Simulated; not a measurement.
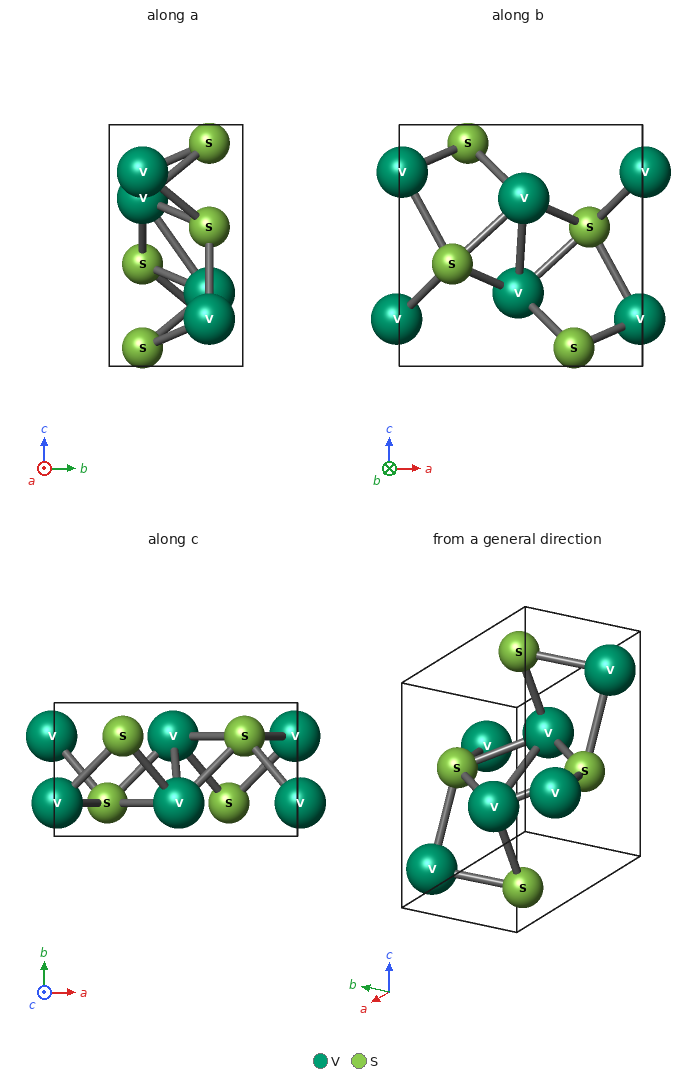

The image is a ball-and-stick drawing of a crystal, viewed along the a axis, along the b axis, along the c axis and from a general direction. Lines trace the edges of the conventional unit cell.

Edges and angles: a = 5.84 Å, b = 3.21 Å, c = 5.80 Å, α = 90.00°, β = 90.00°, γ = 90.00°.

Question: What is the chemical formula?

Answer: VS. The cell holds 4 V, 4 S, counting shared atoms by their share.

Question: Give the space group.

Answer: Pnma (No. 62), with V on 4c and S on 4c.

Source of the structure: a structure as deposited in the Crystallography Open Database. Relaxation method: DFT PBE, scalar-relativistic, plane waves, PAW.

A run of the PBE cell relaxation behind this (8 atoms in its input) took 3.2 min on one thread of Intel Xeon 6975P-C (Granite Rapids), with a peak memory of 0.89 GiB. The host was shared, so the time is rough. The program was a development build.
